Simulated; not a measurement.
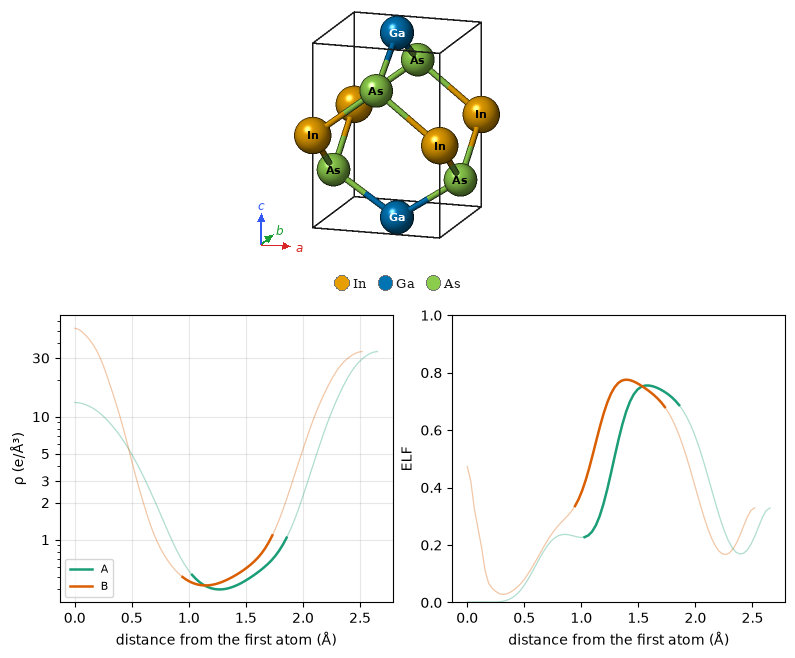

The picture shows: InGaAs2. Valence electron density and electron localisation function along straight lines between neighbouring atoms. Thin, pale parts lie inside the atomic spheres. The structure is drawn too.

Space group P-4m2; a cell that goes back to a database of computed crystals (as listed there, or changed since), not necessarily the ambient phase.

Method: DFT PBE, scalar-relativistic, plane waves, PAW.

Core electrons are frozen (PAW), and the valence fields are smoothed inside the atomic spheres.

Which curve belongs to which contact (Ga–As and In–As)? The first atom named is at distance zero.

Answer. Curve A: In–As (2.65 Å): ρ is about 0.4 e/Å³ halfway; the ELF peaks at about 0.75 between the atoms. Curve B: Ga–As (2.52 Å): ρ at the midpoint is about 0.44 e/Å³; the ELF peaks at about 0.80 between the atoms.

The PBE single point behind this (4 atoms in its input) took 28 s on one thread of Intel Xeon Platinum 8259CL (Skylake/Cascade Lake), with a peak memory of 0.52 GiB. The host was shared, and the program was a development build.
